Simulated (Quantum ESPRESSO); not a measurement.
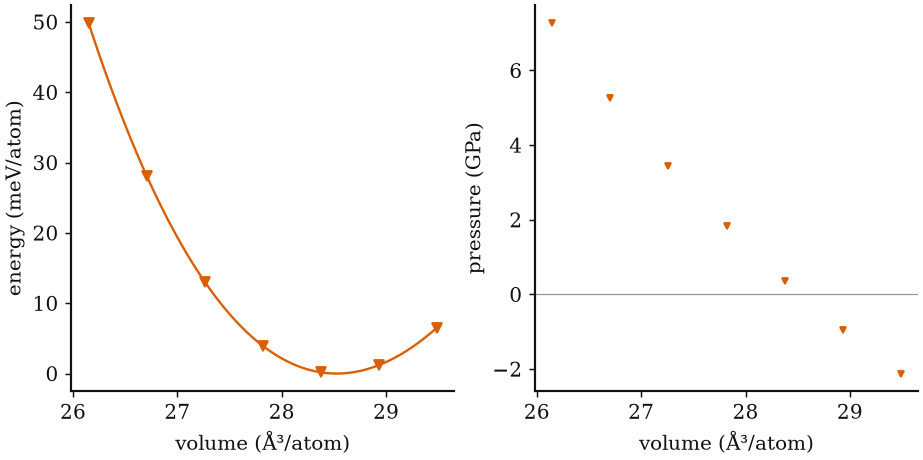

Calculation (Quantum ESPRESSO 7.5): plane-wave DFT, no spin polarisation; energies at scaled volumes of the given cell, shape and fractions fixed, counted from the fit's minimum, third-order Birch-Murnaghan fit. Level: PBE.

k mesh 8×8×8; occupations Fermi–Dirac; smearing width 0.05 eV; potentials SSSP 1.3 efficiency PBE; wave cutoff 748.3 eV; density cutoff 5987 eV.

Cell as given: a = 4.285 Å, b = 4.285 Å, c = 4.285 Å, α = 60.00°, β = 60.00°, γ = 60.00°; 2 atoms.

Caption: Energy and pressure against volume for LaSe, space group Fm-3m (No. 225).

A third-order Birch–Murnaghan fit gives V0 = 28.53 Å³/atom, B0 = 68.7 GPa and B′ = 4.5. The energy is 49.90 meV/atom at volume 26.15 Å³/atom and 6.54 meV/atom at 29.49 Å³/atom; the lowest computed point is at volume 28.37 Å³/atom (0.17 meV/atom). The pressure falls from 7.28 GPa at volume 26.15 Å³/atom to −2.12 GPa at 29.49 Å³/atom, and changes sign near 28.53 Å³/atom.

The PBE equation of state behind this (2 atoms in its input) needed 12 min of wall time on one thread of Arm Neoverse V1. Launch command: `OMP_NUM_THREADS=1 pw.x -in pw.in > pw.out`. The host was shared with other jobs.
